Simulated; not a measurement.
**Run report: ZnSe, single-point calculation (part 1 of 2)**

ZnSe (slab, 16 atoms in the cell), computed with DFT PBE+D3(BJ), scalar-relativistic, plane waves, PAW, no spin polarisation.

The structure derives from an entry of the Crystallography Open Database. It belongs to a series of runs on one base structure; here: the slab at its places in the relaxed adsorbed structure. Figures and captions count atoms from 1; the log counts them from 0 in places.

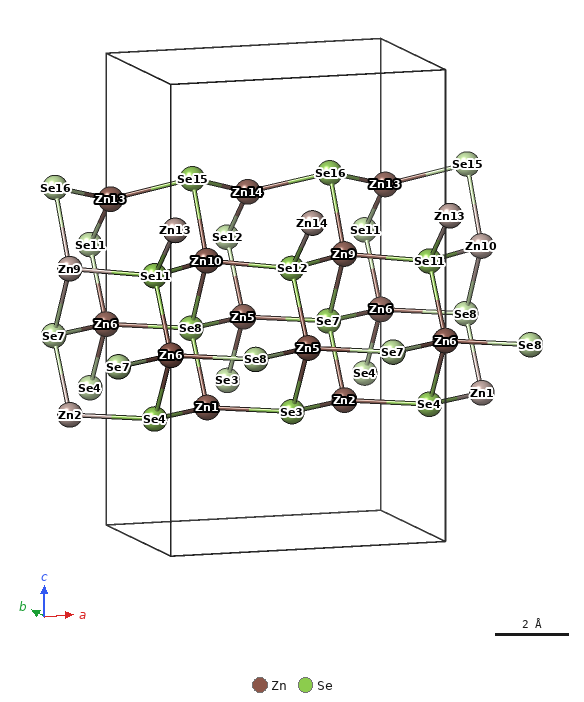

**Figure 1.** The input geometry (ball-and-stick view of the cell of the calculation, with the vacuum cut short, seen slightly off an axis; neighbours outside the cell are drawn fainter; atoms are numbered from 1 in the order of the input). An atom can appear more than once, as a periodic image.

**Key numbers**

| quantity | value |
| --- | --- |
| outcome | converged |
| electrons treated | 224 |
| free energy | −70317.1428 eV |
| vacuum level above the Fermi level, top face | 4.86 eV |
| vacuum level above the Fermi level, bottom face | 4.50 eV |
| Fermi energy | −1.089 eV |
| gap on the k-point mesh | 1.40 eV |
| vacuum level above the Fermi level (upper face) | 4.86 eV |
| largest force (length of the vector) | 1.391 eV/Å |
| hardware | 4 threads of Arm Neoverse N1, 24 GiB of memory available, shared host |
| wall time | 53 s (CPU time 2.6 min) |
| peak memory | 2.6 GiB |

**The input**
```yaml
crystal:
  lattice:
    - [7.9972835124, 0.0, 0.0]
    - [0.0, 5.6549334027, 0.0]
    - [0.0, 0.0, 27.1579626343]
  atoms:
    - { symbol: Zn, position: [0.25, 0.5, 0.2945729069] }
    - { symbol: Zn, position: [0.75, 0.5, 0.2945729069] }
    - { symbol: Se, position: [0.5, 0.25, 0.2945729069] }
    - { symbol: Se, position: [0.0, 0.25, 0.2945729069] }
    - { symbol: Zn, position: [0.5, 0.0, 0.3681911273] }
    - { symbol: Zn, position: [0.0, 0.0, 0.3681911273] }
    - { symbol: Se, position: [0.75, 0.75, 0.3681911273] }
    - { symbol: Se, position: [0.25, 0.75, 0.3681911273] }
    - { symbol: Zn, position: [0.7500047108, 0.502837658, 0.4450621947] }
    - { symbol: Zn, position: [0.2500099469, 0.5058503247, 0.4456574021] }
    - { symbol: Se, position: [0.0006679691, 0.2538771415, 0.4420132012] }
    - { symbol: Se, position: [0.4993493549, 0.253869121, 0.4420160919] }
    - { symbol: Zn, position: [0.0003888463, -0.067762268, 0.4991243816] }
    - { symbol: Zn, position: [0.4996524425, -0.0677571561, 0.4991336833] }
    - { symbol: Se, position: [0.2500178234, 0.7285380675, 0.5229345275] }
    - { symbol: Se, position: [0.750021431, 0.7278925863, 0.5214934297] }
basis:
  ecutwfc: 420
kpoints:
  mp_grid: { grid: [2, 3, 1] }
hamiltonian:
  xc: pbe
  dispersion: d3bj
scf:
  occupations: { method: gaussian, width: 0.05 }
output:
  forces: true
  eigenvalues: true
  write_density: true
  volumetric_format: npy
efield:
  axis: 3
  dipole_correction: true
  ramp_width: 0.04
```

Command:
```bash
dft run input.yaml --threads 4 --pin off --max-ram 10240MiB --backend cpu --events-out ev --progress --plain --runs-dir out
```

**What the program printed**
```
Engine: dft, aarch64-unknown-linux-gnu
Pseudopotentials: kind: paw
Pseudopotential: Zn, paw, valence charge 12, recommended cutoff 420 eV (normal), Zn.paw
Pseudopotential: Se, paw, valence charge 16, recommended cutoff 420 eV (normal), Se.paw
Functional definition: PBE
  parameter kappa = 0.804
  parameter beta = 0.06672455060314922
  exchange = pbe_x(kappa = kappa, mu = beta*pi^2/3)
  correlation = pbe_c(beta = beta)
Crystal: 16 atoms, lattice volume = 1228.195 Å³
Basis set: ecut = 420 eV, 24071 PW (Γ), exchange–correlation on 108×80×384 points (8 copies of the dense FFT grid, shifted against one another)
Bands: 135, of which v1, the nominal top of the filled ones, is band 112 counted from 1 (111 counted from 0)
Symmetry: 1 space group operations
Space group: P1 (ITA 1), of the structure as read, at distance tolerance 1.1e-4 Å
k-points: 4 of 6 (time reversal used)
Non-local potential: Zn, projectors of the file, l = 0: 2, l = 1: 2, l = 2: 3, l = 3: 1
Non-local potential: Se, projectors of the file, l = 0: 2, l = 1: 2, l = 2: 3, l = 3: 1
PAW form: soft (Blöchl's): semilocal exchange-correlation on the pseudo side does not see the compensation charge
PAW one-centre angular grid: Zn, 590 points (default); XC on 64 Gauss nodes
PAW one-centre angular grid: Se, 590 points (default); XC on 64 Gauss nodes
Initial density: superposition of atomic densities (neutral atoms: chi_scale 0, normalization atom), corrected by the library's trained network
Initial wavefunctions: pseudopotential atomic-orbital guess
Functional: x = pbe(κ = 0.804, μ = 0.2195149727645171), c = pbe(β = 0.06672455060314922)
SCF iter   1: F=—  HF=-70317.144768 eV  |F-HF|=—  |Δ(HF+E_count)|=         —  Δρ=6.66e-4  dr2=3.35e-2  ethr=1.77e-3  p=-0.071 e·Å  D=-1.04e-2 V/Å  ΔV_dip=0.28 eV  dr2_dipole=5.36e-4  V_vac-E_F(+/−)=4.71/4.42 eV  ⟨swp⟩=7.8  Hψ=2332  notcnv=0  defer=43
efield: sawtooth ramp at fractional position 0.8888 (placed from the atoms, in the widest stretch of the axis that holds none; the zero of the levels goes with the place), width 0.0400; the density the first Hamiltonian is built on has a dipole p = -0.071 e·Å; the dipole correction subtracts the counter field D = -1.04e-2 V/Å, which shifts the + side's vacuum level by +0.28 eV against the − side's; the planar-averaged density in the ramp window peaks in size at 6.2e-6 e/Å³
preconditioner: auto → Resta (q_TF=auto, 2.055 Å⁻¹)  ε∞=2.5  [insulator: Δε(μ)=1.373 eV  Ē_g=10.414 eV  σ=0.050 eV  W_gap=1.00  n_scr=182 (ndim 8)  ℏωp=12.7 eV  f_vac=0.674  D(μ)=0.00/eV (n_scr^D=0)  ε∞_Penn≈2.5  vacuum switching on, ρ_ref=7.9e-3 e/Å³]
SCF iter   2: F=—  HF=-70317.141770 eV  |F-HF|=—  |Δ(HF+E_count)|=   3.00e-3  Δρ=4.14e-4  dr2=3.59e-3  ethr=1.50e-5  p=-0.090 e·Å  D=-1.32e-2 V/Å  ΔV_dip=0.36 eV  dr2_dipole=5.05e-5  V_vac-E_F(+/−)=4.85/4.49 eV  ⟨swp⟩=2.0  Hψ=737  notcnv=0  defer=67
SCF iter   3: F=—  HF=-70317.141997 eV  |F-HF|=—  |Δ(HF+E_count)|=   2.27e-4  Δρ=1.84e-4  dr2=6.24e-4  ethr=1.60e-6  p=-0.085 e·Å  D=-1.25e-2 V/Å  ΔV_dip=0.34 eV  dr2_dipole=2.52e-5  V_vac-E_F(+/−)=4.83/4.49 eV  ⟨swp⟩=2.0  Hψ=743  notcnv=0  defer=67
SCF iter   4: F=—  HF=-70317.142643 eV  |F-HF|=—  |Δ(HF+E_count)|=   6.45e-4  Δρ=9.55e-5  dr2=2.18e-4  ethr=2.79e-7  p=-0.092 e·Å  D=-1.35e-2 V/Å  ΔV_dip=0.37 eV  dr2_dipole=3.27e-5  V_vac-E_F(+/−)=4.86/4.49 eV  ⟨swp⟩=2.0  Hψ=743  notcnv=0  defer=67
SCF iter   5: F=—  HF=-70317.142677 eV  |F-HF|=—  |Δ(HF+E_count)|=   3.48e-5  Δρ=3.06e-5  dr2=1.52e-5  ethr=9.75e-8  p=-0.089 e·Å  D=-1.31e-2 V/Å  ΔV_dip=0.36 eV  dr2_dipole=5.64e-7  V_vac-E_F(+/−)=4.86/4.50 eV  ⟨swp⟩=2.0  Hψ=727  notcnv=0  defer=67
SCF iter   6: F=—  HF=-70317.142795 eV  |F-HF|=—  |Δ(HF+E_count)|=   1.17e-4  Δρ=1.02e-5  dr2=2.04e-6  ethr=6.80e-9  p=-0.090 e·Å  D=-1.32e-2 V/Å  ΔV_dip=0.36 eV  dr2_dipole=1.60e-7  V_vac-E_F(+/−)=4.86/4.50 eV  ⟨swp⟩=2.0  Hψ=759  notcnv=0  defer=67
SCF iter   7: F=—  HF=-70317.142796 eV  |F-HF|=—  |Δ(HF+E_count)|=   1.36e-6  Δρ=5.95e-6  dr2=3.84e-7  ethr=9.10e-10  p=-0.089 e·Å  D=-1.32e-2 V/Å  ΔV_dip=0.36 eV  dr2_dipole=1.42e-8  V_vac-E_F(+/−)=4.86/4.50 eV  ⟨swp⟩=2.0  Hψ=889  notcnv=0  defer=67
SCF iter   8: F=-70317.142796 eV  HF=-70317.142796 eV  |F-HF|=9.59e-8  |Δ(HF+E_count)|=   1.44e-7  Δρ=2.14e-6  dr2=5.25e-8  ethr=4.46e-11  p=-0.089 e·Å  D=-1.32e-2 V/Å  ΔV_dip=0.36 eV  dr2_dipole=2.17e-9  V_vac-E_F(+/−)=4.86/4.50 eV  ⟨swp⟩=24.8  Hψ=3321  notcnv=0
SCF 1 converged in 8 iterations: F = -70317.142796 eV  dr2 = 5.25e-8
  greatest PAW one-centre occupation: 1.000 electrons in one spin orbital (limit 2), on the Se atom at site 10 (counted from 0), in its partial waves of l = 2
SCF converged after 8 iterations
Free energy (F): -70317.142796 eV
Harris-Foulkes:  -70317.142796 eV  (|F-HF|=9.59e-8)
Internal energy: -70317.142796 eV  (E = F + TS)
E sigma→0 (E₀):  -70317.142796 eV
Fermi energy:    -1.088554 eV
Dipole field:    D = -0.013151 V/Å  (p = -0.089262 e·Å, saw-weighted, corrected)
Work function:   Φ+ = 4.8611 eV   Φ− = 4.5040 eV
Levels:          The Fermi level and band energies are counted from a zero that moves with the ramp; work functions are not
--- Per-component energies (eV) ---
  E_band       = -4939.550218
  E_kinetic    = 1993.900240
  E_local      = -267547.223808  (includes V_loc(G=0)·N_el)
  E_nonlocal   = 147.832823
  E_hartree    = 131543.898047
  E_xc         = -1927.018971
  E_vxc        = -1195.051142  (∫ρ·V_xc dr)
  E_paw        = -29915.346196  (= ΣΔE_a)
  E_vpaw       = -1426.464006  (= ΣTr[D̂ρ^β])
  E_aug_tail   = -0.007487  (compensation charges beyond the density's cutoff)
  E_efield     = 0.000587  (sawtooth field / dipole correction)
  E_vefield    = -0.328481  (∫n·V_field dr)
  E_ewald      = 95390.569766
  E_disp       = -3.747798  (pairwise vdW)
  E_smearing   = -0.000000  (= −TS)
  E_closure    = 0.000000  (closes the sum)
  Σ components = -70317.142796   (vs F -70317.142796, Δ=0.00e0)
--- Forces (eV/Å), atoms counted from 1 ---
  atom   1  Zn    -0.00000789    -0.95798386     1.00887885
  atom   2  Zn     0.00001306    -0.94867698     1.00649792
  atom   3  Se     0.00107766     0.43479094    -0.93135172
  atom   4  Se    -0.00106923     0.43479431    -0.93142162
  atom   5  Zn    -0.00507757     0.27838410    -0.01370154
  atom   6  Zn     0.00507463     0.27831613    -0.01389086
  atom   7  Se     0.00004920     0.24044611    -0.08436009
  atom   8  Se     0.00008079     0.23783135    -0.05245038
  atom   9  Zn     0.00001062    -0.00429208    -0.02503841
  atom  10  Zn     0.00010919     0.00557669     0.00118698
  atom  11  Se    -0.00551371     0.00432001    -0.00567474
  atom  12  Se     0.00545063     0.00413088    -0.00573620
  atom  13  Zn     0.01268487    -0.00125736    -0.01027053
  atom  14  Zn    -0.01277504    -0.00113719    -0.01091399
  atom  15  Se    -0.00020954    -0.00235427    -0.02271610
  atom  16  Se     0.00010271    -0.00285184     0.09097585
  max |Σ_I F_I| component: 3.69e-5 eV/Å
--- Band table (eV) ---
  k-point 0: bands = ["-48.7035", "-48.7029", "-48.6972", "-48.6958", "-48.6948", "-48.6942", "-48.6941", "-48.6940", "-48.6867", "-48.6866", "-48.6848", "-48.6847", "-48.6800", "-48.6777", "-48.6766", "-48.6742", "-48.6606", "-48.6604", "-48.6570", "-48.6569", "-48.3464", "-48.3401", "-48.3304", "-48.3239", "-48.3120", "-48.2945", "-48.2945", "-48.2880", "-48.2758", "-48.2692", "-48.1531", "-48.1529", "-48.1515", "-48.1514", "-48.0669", "-48.0669", "-48.0462", "-48.0461", "-48.0245", "-48.0244", "-14.8427", "-14.2992", "-14.2276", "-14.1538", "-13.8700", "-13.6889", "-13.5968", "-13.3984", "-8.4004", "-8.3767", "-8.3701", "-8.2947", "-8.2685", "-8.2675", "-8.2588", "-8.2374", "-8.2200", "-8.2180", "-8.2126", "-8.1849", "-8.1828", "-8.1754", "-8.1689", "-8.1320", "-8.1184", "-8.1061", "-8.0764", "-8.0758", "-8.0638", "-8.0571", "-8.0478", "-8.0360", "-8.0268", "-8.0210", "-8.0193", "-8.0066", "-7.9943", "-7.9591", "-7.9391", "-7.9367", "-7.9262", "-7.9123", "-7.9049", "-7.8587", "-7.8557", "-7.8331", "-7.8153", "-7.7532", "-6.3141", "-6.2126", "-6.1322", "-5.9778", "-5.7879", "-5.6647", "-5.0880", "-4.4577", "-4.3473", "-4.0713", "-3.8534", "-3.6877", "-3.6598", "-3.6534", "-3.5730", "-3.3600", "-3.3410", "-2.9350", "-2.8800", "-2.4584", "-2.2585", "-2.1107", "-2.0636", "-1.7908", "-0.3863", "0.6112", "0.9063", "0.9198", "1.5016", "1.9507", "2.0468", "2.1773", "2.3024", "2.3100", "2.6740", "2.7559", "2.8147", "3.1704", "3.3905", "3.5091", "3.8654", "4.0676", "4.2386", "4.3646", "4.4321", "4.5325", "4.6947"]
```
